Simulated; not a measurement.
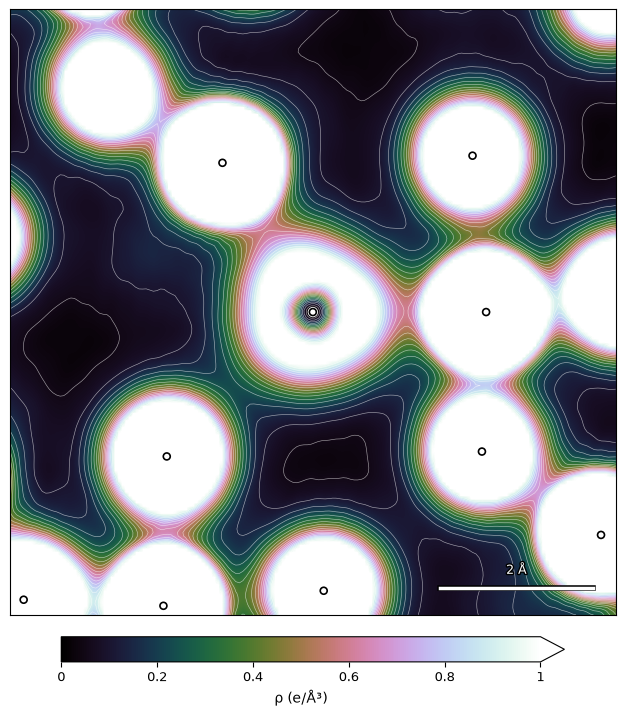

A point defect in TiO2, in a 48-site supercell (relaxed): valence pseudo-density, on a plane through the defect site (centre) and two of its neighbours; periodic copies of the defect may show near the edges. Circles mark nuclei.

Host space group Pbcn; k mesh 2×2×2, Gaussian smearing of 0.05 eV; spin-polarised. Periodic copies of the defect are only 8.7 Å apart, so its states may overlap. The defect started at one place with small seeded moments; other sites and spin states weren't tried.

Computed with an electronic-structure code, DFT PBE, scalar-relativistic, plane waves, PAW.

Which defect is it: S on an oxygen site, a titanium vacancy or an oxygen vacancy?

S on an oxygen site: the site holds an atom whose density differs from that of its host twins. Counted by group, the number of valence electrons is unchanged (the map also holds the semicore shells that the PAW files keep).

Run times: 5.9 min (neutral defect) and 17 s (perfect supercell), on 4 threads of Arm Neoverse N1 (shared host).
